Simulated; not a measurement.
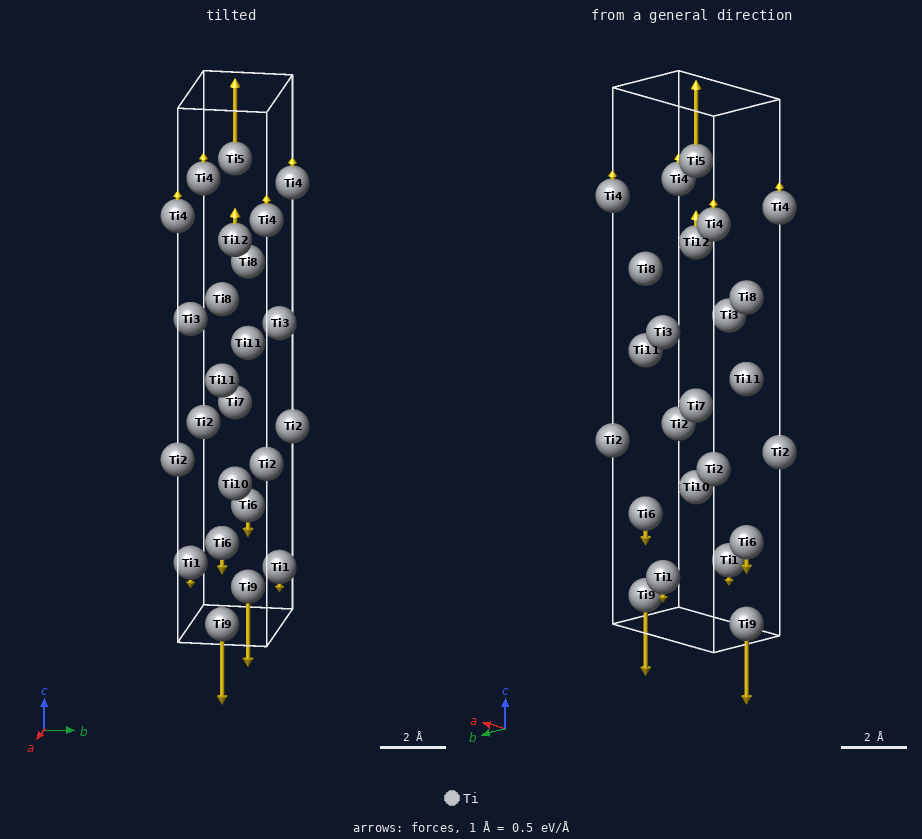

Crystal structure, spheres-only style, seen slightly off an axis and from a general direction. One simulation cell is outlined, and atoms on its boundary appear in each equivalent place. The arrows are the computed forces on the atoms.

System: Ti. Calculation details: DFT PBEsol, scalar-relativistic, plane waves, PAW; a plane-wave cutoff of 420 eV, k-point mesh 10×17×3, Gaussian smearing of 0.15 eV, no spin polarisation.

### Is the structure at a minimum of the energy?

No. The atoms still feel forces of up to about 1 eV/Å, far above a usual threshold of 0.01 to 0.03 eV/Å.

### Where does the largest force act?

Ti5 and Ti9, about 1 eV/Å.

The structure comes from a structure listed in the Materials Project. The crystal was then opened or pressed together across a cut. It was run through an electronic-structure code as a DFT input.

Cost: the PBEsol single point behind this (12 atoms in its input) took 61 s (wall time) on 2 threads of Arm Neoverse V1, with a peak memory of 1.5 GiB. The host was shared, so the time is rough. The program was a development build.
